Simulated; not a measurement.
Run report: HfO₂, geometry relaxation

HfO₂ (P4₂/mnm, 6 atoms in the cell), computed with DFT r2SCAN, scalar-relativistic, plane waves, PAW, no spin polarisation.

The structure was made by swapping elements on the sites of another compound; it need not be a known phase. It belongs to a series of runs on one base structure; here: Ti -> Hf on all its sites, cell and atoms relaxed.

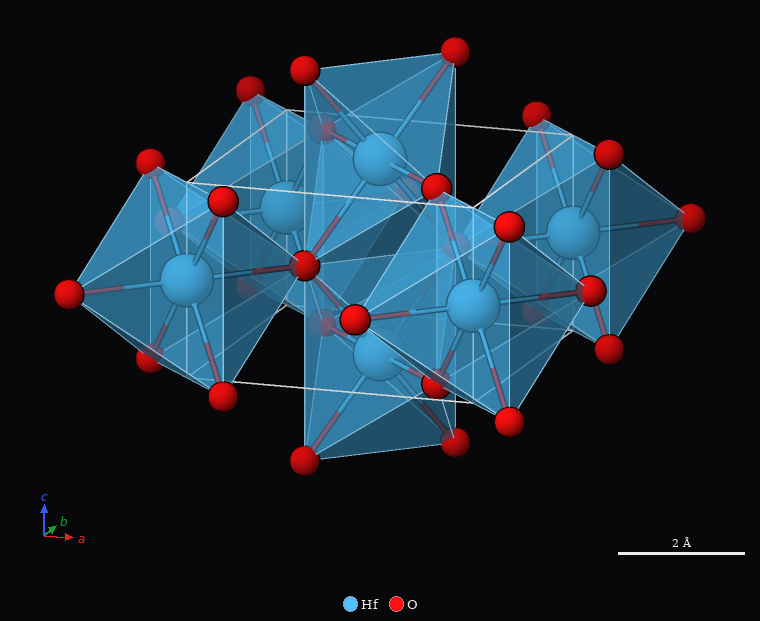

Fig. 1: The input geometry (polyhedral view of the cell of the calculation, seen slightly off an axis; polyhedra are completed across the faces of the cell). An atom can appear more than once, as a periodic image.

### Input
```yaml
crystal:
  lattice:
    - [4.838569659, 0.0, 0.0]
    - [0.0, 4.838569659, 0.0]
    - [0.0, 0.0, 3.220502233]
  atoms:
    - { symbol: Hf, position: [0.5, 0.5, 0.0] }
    - { symbol: Hf, position: [0.0, 0.0, 0.5] }
    - { symbol: O, position: [0.6948832834, 0.6948832834, 0.5] }
    - { symbol: O, position: [0.8051167166, 0.1948832834, 0.0] }
    - { symbol: O, position: [0.1948832834, 0.8051167166, 0.0] }
    - { symbol: O, position: [0.3051167166, 0.3051167166, 0.5] }
basis:
  ecutwfc: 500
kpoints:
  mp_grid: { grid: [6, 6, 8] }
hamiltonian:
  xc: r2scan
scf:
  occupations: { method: gaussian, width: 0.02 }
output:
  forces: true
  stress: true
  eigenvalues: true
  write_density: true
  write_potential: true
  elf: true
  volumetric_format: npy
relax:
  adjacent_minimum: "off"
  f_tol: 0.01
  max_steps: 60
  cell: { stress_tol: 0.1 }
```

Run on 2 threads of Intel Xeon (Sapphire Rapids), 32 GiB of memory available, shared host.

Run as:
```bash
dft run input.yaml --threads 2 --pin off --max-ram 5120MiB --backend cpu --events-out ev --progress --plain --runs-dir out
```

### What the program printed
```
Engine: dft, x86_64-unknown-linux-gnu
Pseudopotentials: kind: paw
Pseudopotential: Hf, paw, valence charge 26, recommended cutoff 500 eV (meta_gga), Hf.paw
Pseudopotential: O, paw, valence charge 6, recommended cutoff 500 eV (meta_gga), O.paw
Functional definition: r2SCAN
  parameter k0 = 0.174
  parameter k1 = 0.065
  parameter a1 = 4.9479
  exchange = r2scan_x(k0 = k0, k1 = k1, a1 = a1)
  correlation = r2scan_c
Crystal: 6 atoms, lattice volume = 75.398 Å³
Basis set: ecut = 500 eV, 1931 PW (Γ), exchange–correlation on 144×144×96 points (64 copies of the dense FFT grid, shifted against one another)
Bands: 46, of which v1, the nominal top of the filled ones, is band 38 counted from 1 (37 counted from 0)
Symmetry: 16 space group operations
Space group: P42/mnm (ITA 136), of the structure as read, at distance tolerance 4.2e-5 Å
k-points: 50 of 288
Non-local potential: Hf, projectors of the file, l = 0: 3, l = 1: 2, l = 2: 2, l = 3: 3
Non-local potential: O, projectors of the file, l = 0: 2, l = 1: 2, l = 2: 1
PAW form: soft (Blöchl's): semilocal exchange-correlation on the pseudo side does not see the compensation charge
PAW frozen core: Hf, regenerated for the run's functional (the file was generated under x = pbe(κ = 0.804, μ = 0.2195149727645171), c = pbe(β = 0.06672455060314922))
PAW frozen core: O, regenerated for the run's functional (the file was generated under x = pbe(κ = 0.804, μ = 0.2195149727645171), c = pbe(β = 0.06672455060314922))
PAW one-centre angular grid: Hf, 974 points (default); XC on 160 Gauss nodes
PAW one-centre angular grid: O, 302 points (default); XC on 160 Gauss nodes
Initial density: superposition of atomic densities (neutral atoms: chi_scale 0, normalization atom), corrected by the library's trained network
Initial wavefunctions: pseudopotential atomic-orbital guess
Functional: x = r2scan, c = r2scan; τ floored in thin density (d = 2e-4 eV/Å³)
SCF iter   1: F=—  HF=-33752.564579 eV  |F-HF|=—  |Δ(HF+E_count)|=         —  Δρ=1.09e-2  dr2=7.86e-2  dr2_τ=4.03e-1  ethr=1.77e-3  ⟨swp⟩=6.2  Hψ=7486  notcnv=0  defer=1
preconditioner: auto → Resta (q_TF=auto, 2.732 Å⁻¹)  ε∞=4.6  [insulator: Δε(μ)=4.689 eV  Ē_g=18.994 eV  σ=0.020 eV  W_gap=1.00  n_scr=30 (ndim 8)  ℏωp=36.3 eV  f_vac=0.090  D(μ)=0.00/eV (n_scr^D=0)  ε∞_Penn≈4.6]
SCF iter   2: F=—  HF=-33752.622661 eV  |F-HF|=—  |Δ(HF+E_count)|=   5.81e-2  Δρ=5.38e-3  dr2=1.66e-2  dr2_τ=3.07e-3  ethr=1.03e-4  ⟨swp⟩=2.3  Hψ=4922  notcnv=0  defer=91
SCF iter   3: F=—  HF=-33752.621608 eV  |F-HF|=—  |Δ(HF+E_count)|=   1.05e-3  Δρ=3.41e-3  dr2=4.23e-3  dr2_τ=7.72e-4  ethr=2.19e-5  ⟨swp⟩=2.0  Hψ=3818  notcnv=0  defer=91
SCF iter   4: F=—  HF=-33752.621610 eV  |F-HF|=—  |Δ(HF+E_count)|=   1.22e-6  Δρ=8.20e-4  dr2=5.22e-4  dr2_τ=9.70e-5  ethr=5.57e-6  ⟨swp⟩=2.0  Hψ=3153  notcnv=0  defer=91
SCF iter   5: F=—  HF=-33752.621591 eV  |F-HF|=—  |Δ(HF+E_count)|=   1.90e-5  Δρ=2.20e-4  dr2=2.11e-5  dr2_τ=3.12e-6  ethr=6.87e-7  ⟨swp⟩=2.0  Hψ=3976  notcnv=0  defer=91
SCF iter   6: F=—  HF=-33752.621603 eV  |F-HF|=—  |Δ(HF+E_count)|=   1.19e-5  Δρ=6.27e-5  dr2=2.52e-6  dr2_τ=3.45e-7  ethr=2.78e-8  ⟨swp⟩=2.0  Hψ=2809  notcnv=0  defer=91
SCF iter   7: F=—  HF=-33752.621602 eV  |F-HF|=—  |Δ(HF+E_count)|=   1.45e-7  Δρ=1.26e-5  dr2=1.57e-7  dr2_τ=1.05e-8  ethr=3.32e-9  ⟨swp⟩=2.0  Hψ=3696  notcnv=0  defer=91
SCF iter   8: F=-33752.621602 eV  HF=-33752.621602 eV  |F-HF|=1.72e-9  |Δ(HF+E_count)|=   1.32e-8  Δρ=2.03e-6  dr2=4.30e-9  dr2_τ=4.57e-10  ethr=1.32e-10  ⟨swp⟩=12.2  Hψ=15147  notcnv=0
SCF 1 converged in 8 iterations: F = -33752.621602 eV  dr2 = 4.30e-9
  greatest PAW one-centre occupation: 0.999 electrons in one spin orbital (limit 2), on the Hf atom at site 1 (counted from 0), in its partial waves of l = 3
relax step   1: F+E_penalty+E_count = -33752.62160239 eV  Δ(F+E_penalty+E_count) = +0.000e0 eV  max|allowed force component| = 3.729e-3 eV/Å  Δτ_max = 0.0000 Å  P = -0.042 GPa  Ω = 75.398 Å³  (8 SCF iters, dr2 threshold 1.00e-7 eV, accepted)
Initial density: handed on by an earlier stage of this run
Initial wavefunctions: pseudopotential atomic-orbital guess (no wavefunctions were taken with the density)
iter 1 solved again at ethr=8.96e-8 eV; its pass at ethr=3.10e-3 eV (dr2=6.81e-5 eV) is discarded
SCF iter   1: F=—  HF=-33752.621603 eV  |F-HF|=—  |Δ(HF+E_count)|=         —  Δρ=1.90e-6  dr2=3.64e-9  dr2_τ=5.13e-10  ethr=8.96e-8  ⟨swp⟩=3.2  Hψ=14210  notcnv=0
eigensolver tolerance schedule: the retry pair's looser diagonalisation over-reported the residual by 18732.35 of it (diagonalisation noise at 1.18 of the residual, at the tolerance the schedule requests for it); recorded, not acted on — ethr = c·dr2/N_el stays at c = 1.0e-1
preconditioner: auto → Resta (q_TF=auto, 2.732 Å⁻¹)  ε∞=4.7  [insulator: Δε(μ)=4.533 eV  Ē_g=18.809 eV  σ=0.020 eV  W_gap=1.00  n_scr=30 (ndim 8)  ℏωp=36.3 eV  f_vac=0.096  D(μ)=0.00/eV (n_scr^D=0)  ε∞_Penn≈4.7]
SCF iter   2: F=—  HF=-33752.621602 eV  |F-HF|=—  |Δ(HF+E_count)|=   5.36e-7  Δρ=1.72e-6  dr2=2.55e-9  dr2_τ=1.38e-10  ethr=4.79e-12  ⟨swp⟩=3.0  Hψ=5699  notcnv=0
SCF iter   3: F=—  HF=-33752.621602 eV  |F-HF|=—  |Δ(HF+E_count)|=  2.47e-10  Δρ=1.02e-6  dr2=1.15e-9  dr2_τ=2.72e-11  ethr=3.36e-12  ⟨swp⟩=2.0  Hψ=2993  notcnv=0
SCF iter   4: F=-33752.621602 eV  HF=-33752.621602 eV  |F-HF|=0.00e0  |Δ(HF+E_count)|=  2.76e-10  Δρ=2.54e-7  dr2=2.59e-11  dr2_τ=1.26e-11  ethr=1.00e-12  ⟨swp⟩=4.6  Hψ=11777  notcnv=0
SCF 2 converged in 4 iterations: F = -33752.621602 eV  dr2 = 2.59e-11
relax step   2: F+E_penalty+E_count = -33752.62160239 eV  Δ(F+E_penalty+E_count) = -2.023e-9 eV  max|allowed force component| = 3.716e-3 eV/Å  Δτ_max = 0.0000 Å  P = -0.042 GPa  Ω = 75.398 Å³  stress off target by 4.53e-2 GPa  SCF on the basis re-selected at this cell (its energy is not comparable with the rows above)  (4 SCF iters)
```

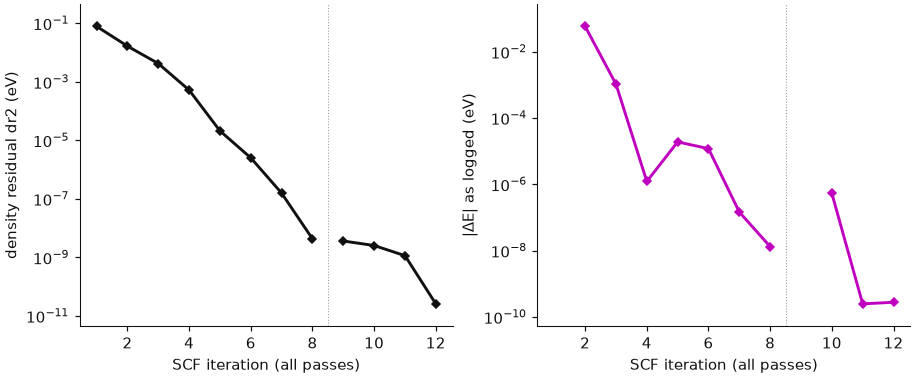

Fig. 2: Convergence of the self-consistent field: density residual dr2 and size of the energy change against the SCF iteration. The dotted lines part the SCF passes of the relaxation: geometry steps, rejected trials and re-solves on a re-selected basis. The passes take 8 and 4 iterations.

```
basis re-selected at this cell: Δ(F+E_penalty+E_count) = -2.023e-9 eV, ΔP = -0.000 GPa vs the last step (what re-selecting the basis moved, of the pressure what is left beyond the Pulay correction that the steps carried, after the strain that the cell walked since its last selection, with what the two solves' SCF thresholds leave and, on support functions, any second-order correction that the steps lacked; it is no measure of the basis error at this ecutwfc). This SCF's stress stands 4.53e-2 GPa from its target on what of the cell is left free (relax.cell.stress_tol is 1.00e-1 GPa) and its largest allowed force component is 3.72e-3 eV/Å (relax.f_tol is 1.00e-2 eV/Å): within both
SCF converged after 4 iterations
Free energy (F): -33752.621602 eV
Harris-Foulkes:  -33752.621602 eV  (|F-HF|=0.00e0)
Internal energy: -33752.621602 eV  (E = F + TS)
E sigma→0 (E₀):  -33752.621602 eV
Fermi energy:    14.276546 eV
--- Per-component energies (eV) ---
  E_band       = -182.350857
  E_kinetic    = 1546.728510
  E_local      = -13027.911085  (includes V_loc(G=0)·N_el)
  E_nonlocal   = -2304.028529
  E_hartree    = 5929.711443
  E_xc         = -860.680941
  E_vxc        = -1009.340321  (∫ρ·V_xc dr)
  E_paw        = -14544.258062  (= ΣΔE_a)
  E_vpaw       = 2696.987347  (= ΣTr[D̂ρ^β])
  E_aug_tail   = 0.004046  (compensation charges beyond the density's cutoff)
  E_vtau       = 55.786098  (kinetic-family band-sum trace: ∫τ·v_τ [+ j·A + Jᵃ·Aᵃ] dr)
  E_ewald      = -10492.702264
  E_core_change = 0.515280  (= ΣΔE_core)
  E_smearing   = -0.000000  (= −TS)
  E_closure    = -0.000000  (closes the sum)
  Σ components = -33752.621602   (vs F -33752.621602, Δ=0.00e0)
--- Forces (eV/Å), atoms counted from 1 ---
  atom   1  Hf     0.00000000     0.00000000     0.00000000
  atom   2  Hf     0.00000000    -0.00000000     0.00000000
  atom   3  O      0.00371562     0.00371562     0.00000000
  atom   4  O     -0.00371562     0.00371562     0.00000000
  atom   5  O      0.00371562    -0.00371562     0.00000000
  atom   6  O     -0.00371562    -0.00371562     0.00000000
  max |Σ_I F_I| component: 8.67e-19 eV/Å
--- Stress (GPa, compression-positive) ---
       -0.045317       0.000000       0.000000
        0.000000      -0.045317       0.000000
        0.000000       0.000000      -0.036253
  P = ⅓ Tr σ = -0.0423 GPa (-0.423 kbar)
--- Band table (eV; the first three rows and the last of 50) ---
  k-point 0: bands = ["-49.9407", "-49.9305", "-18.2403", "-18.2403", "-17.9286", "-17.9286", "-17.8071", "-17.7465", "-6.5905", "-5.8479", "-4.7505", "-4.7505", "1.6936", "1.6936", "1.7033", "1.7408", "1.7453", "1.7453", "1.7509", "1.7509", "1.7732", "1.7798", "1.7972", "1.8022", "1.8749", "1.8749", "6.5229", "6.9665", "7.7041", "8.4414", "8.4414", "10.1738", "10.1738", "10.3900", "11.3363", "11.6011", "11.6011", "12.0103", "16.5428", "16.6859", "17.7808", "18.1569", "18.1569", "18.9721", "20.4497", "20.9056"]
  k-point 1: bands = ["-49.9373", "-49.9279", "-18.2127", "-18.2127", "-17.9270", "-17.9270", "-17.9011", "-17.8475", "-6.4097", "-5.7169", "-4.8555", "-4.8555", "1.6986", "1.6986", "1.7094", "1.7425", "1.7469", "1.7469", "1.7521", "1.7521", "1.7703", "1.7758", "1.7926", "1.7940", "1.8619", "1.8619", "6.7763", "7.1574", "7.8674", "8.4263", "8.4263", "9.9583", "10.3613", "10.3613", "10.8067", "11.4094", "11.4094", "11.9064", "16.8505", "17.1525", "17.6681", "18.1092", "18.1092", "19.3523", "20.2269", "21.1927"]
  k-point 2: bands = ["-49.9289", "-49.9217", "-18.1413", "-18.1413", "-18.1193", "-18.0821", "-17.9270", "-17.9270", "-5.9651", "-5.4212", "-5.1051", "-5.1051", "1.7119", "1.7119", "1.7297", "1.7417", "1.7485", "1.7485", "1.7570", "1.7570", "1.7634", "1.7663", "1.7711", "1.7956", "1.8318", "1.8318", "7.4369", "7.6138", "8.3410", "8.4943", "8.4943", "9.0691", "9.7892", "10.6764", "10.6764", "10.9355", "10.9355", "11.5385", "17.4671", "17.5167", "18.0214", "18.1955", "18.1955", "19.6363", "20.3646", "21.8738"]
  k-point 49: bands = ["-49.9150", "-49.9150", "-18.4001", "-18.4001", "-17.9973", "-17.9973", "-17.9750", "-17.9750", "-5.5038", "-5.5038", "-5.1070", "-5.1070", "1.7401", "1.7401", "1.7461", "1.7461", "1.7483", "1.7483", "1.7536", "1.7536", "1.7559", "1.7559", "1.7901", "1.7901", "1.7994", "1.7994", "7.9280", "7.9280", "8.0281", "8.0281", "8.8961", "8.8961", "9.9786", "9.9786", "10.9458", "10.9458", "11.5230", "11.5230", "17.6795", "17.6795", "18.4160", "18.4160", "18.9852", "18.9852", "21.9395", "21.9395"]
--- Relaxed structure (1 steps of the walk, 1 accepted, 1 SCFs on fresh bases) ---
  F+E_penalty+E_count = -33752.62160239 eV   max|allowed force component| = 3.716e-3 eV/Å   (the final SCF, on the basis selected at the relaxed cell)
  cell:  # Å, volume = 75.3976 Å³
    - [4.838569659, 0.0, 0.0]
    - [0.0, 4.838569659, 0.0]
    - [0.0, 0.0, 3.220502233]
  atoms:
    - { symbol: Hf, position: [0.5, 0.5, 0.0] }
    - { symbol: Hf, position: [0.0, 0.0, 0.49999999999999994] }
    - { symbol: O, position: [0.6948832834, 0.6948832834, 0.49999999999999994] }
    - { symbol: O, position: [0.8051167166, 0.1948832834, 0.0] }
    - { symbol: O, position: [0.1948832834, 0.8051167166, 0.0] }
    - { symbol: O, position: [0.30511671660000006, 0.30511671660000006, 0.49999999999999994] }
```

### Trajectory as extended XYZ (Å, eV, eV/Å), 2 frames, from step=1 to step=2
```
6
Lattice="4.8386 0.0000 0.0000 0.0000 4.8386 0.0000 0.0000 0.0000 3.2205" Properties=species:S:1:pos:R:3:forces:R:3 step=1 energy=-33752.62160 pressure_GPa=-0.04
Hf    2.4193    2.4193    0.0000    0.0000   0.0000   0.0000
Hf    0.0000    0.0000    1.6103    0.0000   0.0000   0.0000
O     3.3622    3.3622    1.6103    0.0037   0.0037   0.0000
O     3.8956    0.9430    0.0000   -0.0037   0.0037   0.0000
O     0.9430    3.8956    0.0000    0.0037  -0.0037   0.0000
O     1.4763    1.4763    1.6103   -0.0037  -0.0037   0.0000
6
Lattice="4.8386 0.0000 0.0000 0.0000 4.8386 0.0000 0.0000 0.0000 3.2205" Properties=species:S:1:pos:R:3:forces:R:3 step=2 energy=-33752.62160 pressure_GPa=-0.04
Hf    2.4193    2.4193    0.0000    0.0000   0.0000   0.0000
Hf    0.0000    0.0000    1.6103    0.0000   0.0000   0.0000
O     3.3622    3.3622    1.6103    0.0037   0.0037   0.0000
O     3.8956    0.9430    0.0000   -0.0037   0.0037   0.0000
O     0.9430    3.8956    0.0000    0.0037  -0.0037   0.0000
O     1.4763    1.4763    1.6103   -0.0037  -0.0037   0.0000
```

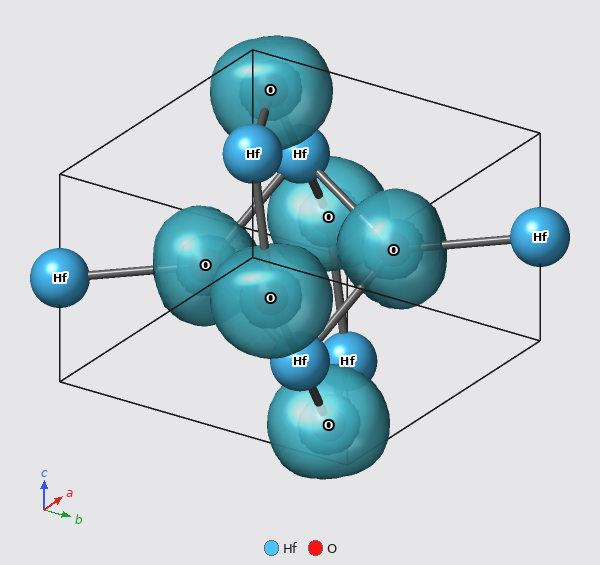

Fig. 3: Isosurface of the electron localisation function at 0.75 (cyan), seen at an oblique angle. Core shells and regions of very low density are left out. Sticks mark near contacts. The outline is the cell set on symmetry axes. Values along some short contacts: Hf–O (2.09 Å): the ELF peaks at about 0.85 in the valence shell of O, 0.6 Å from its nucleus, and drops to about 0.15 between the two atoms. In a PAW calculation such maps are meaningful between the atoms, not at the nuclei.

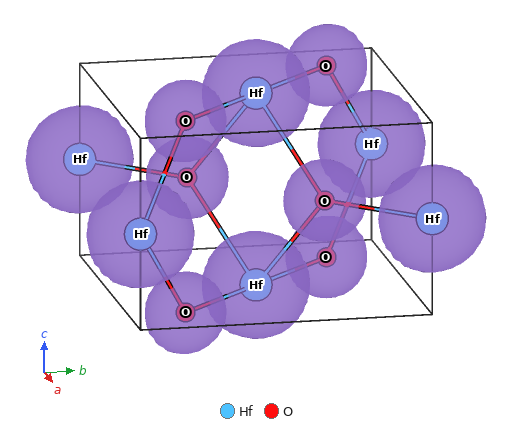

Fig. 4: Isosurface of the valence pseudo-density at 1.5 e/Å³ (purple), seen slightly off an axis. Sticks mark near contacts. The outline is the cell set on symmetry axes. At this value the density breaks into separate islands; it holds about 75 % of the electrons treated as valence (semicore included). It is pinched off along the Hf–O (2.09 Å) contacts. On the grid the lowest density along these lines, outside the cores, is 0.69 e/Å³ (Hf–O, 2.09 Å).

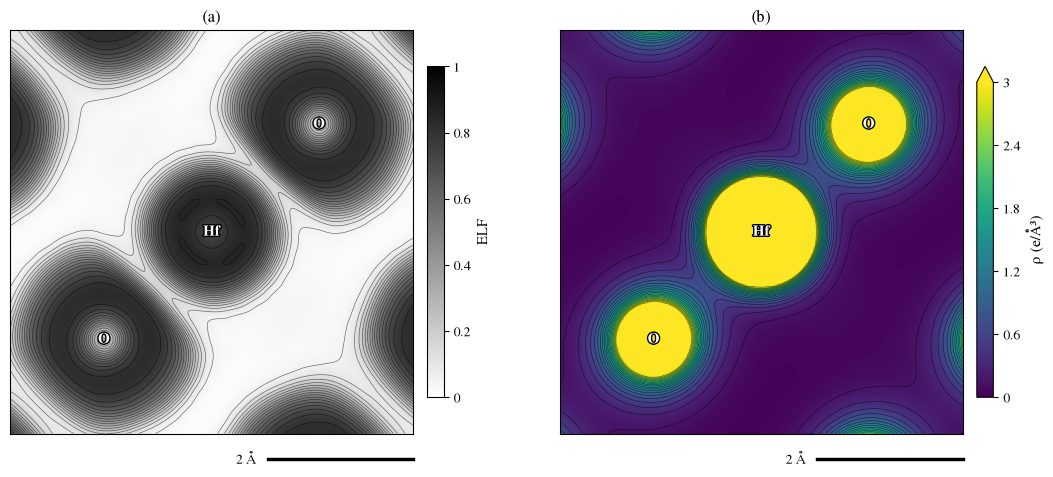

Fig. 5: (a) electron localisation function; (b) valence charge density (pseudo) on the (001) plane of the conventional cell. The section cuts through Hf and O sites. Hf–O (2.09 Å): ρ at the midpoint is about 0.74 e/Å³; the ELF peaks at about 0.85 in the valence shell of O, 0.6 Å from its nucleus, and drops to about 0.15 between the two atoms. Away from the nuclei the density in this plane falls to 0.03 e/Å³ at its lowest. The strong features right at Hf lie inside the PAW spheres (semicore, d or f shells) and say nothing about bonding.

### Key numbers

| quantity | value |
| --- | --- |
| outcome | converged |
| space group (tolerance 0.01 Å) | P4₂/mnm (136) |
| electrons treated | 76 |
| free energy | −33752.6216 eV |
| Fermi energy | 14.277 eV |
| gap on the k-point mesh | 4.53 eV |
| pressure | −0.04 GPa |
| final volume | 75.40 Å³ |
| largest force (length of the vector) at the end | 0.005 eV/Å |
| final cell | a = 4.839 Å, b = 4.839 Å, c = 3.221 Å, α = 90.00°, β = 90.00°, γ = 90.00° |
| wall time | 13 s (CPU time 25 s) |
| peak memory | 0.68 GiB |

Spin–orbit coupling is left out, which matters for Hf.
